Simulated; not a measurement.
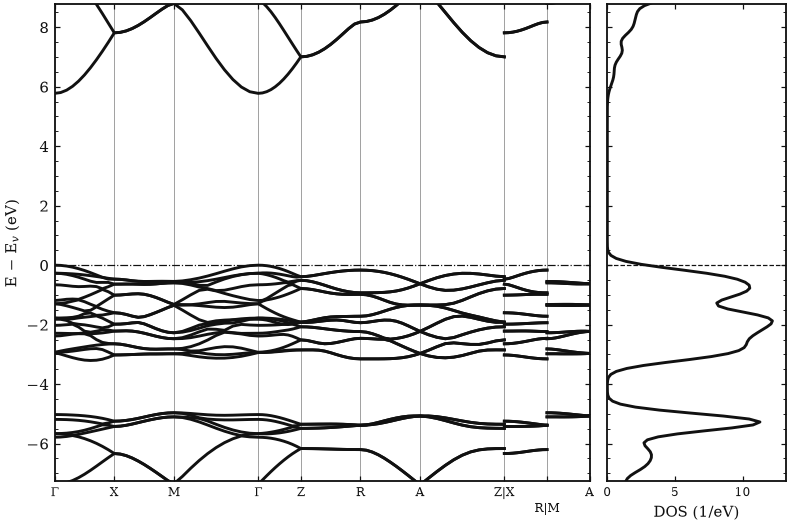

Band structure and density of states. Energies are counted from the top of the valence band. The DOS curve is built from the levels of the k mesh with Gaussians 0.55 eV wide, which also blur the band edges; ripples of that width can come from the mesh.

Which system does the plot belong to?
A. Cu₃N, space group Pm-3m, 4 atoms in the cell (cubic a = 3.807 Å); HSEsol
B. rocksalt SnAs, space group Fm-3m, 2 atoms in the primitive cell (cubic a = 5.681 Å); r2SCAN
C. SiO₂, space group P4_12_12 (No. 92), 12 atoms in the cell (a = 4.982 Å, c = 6.963 Å (tetragonal axes)); BLYP

C. An insulator. The gap along this path is 5.78 eV and direct: both edges lie at Γ. The top valence level at Γ is a single band, not degenerate (spin aside). The direct gaps are 8.34 eV at R, 8.28 eV at X and 5.78 eV at Γ. A primitive tetragonal lattice: the path Γ–X–M–Γ–Z–R–A–Z|X–R|M–A runs through the special points of its Brillouin zone.

Level of theory: BLYP, built-in PAW, no spin polarisation, no spin-orbit coupling, 6×6×4 k mesh, 420 eV cutoff.

The PAW data sets were made with another functional. LDA, GGA and most meta-GGA functionals understate gaps. The cell is at 7 GPa in this functional. The usual form of SiO2 is α-quartz.

Wall time of the runs: r2SCAN band structure (2 atoms), 4.8 s on 2 threads of Arm Neoverse V2; BLYP band structure (12 atoms), 24 s on 4 threads of Arm Neoverse V2; HSEsol band structure (4 atoms), 2 min on 2 threads of AMD EPYC 7B13 (Zen 3). The times give a sense of scale, and aren't a controlled comparison. The hosts were shared, and the program was a development build.
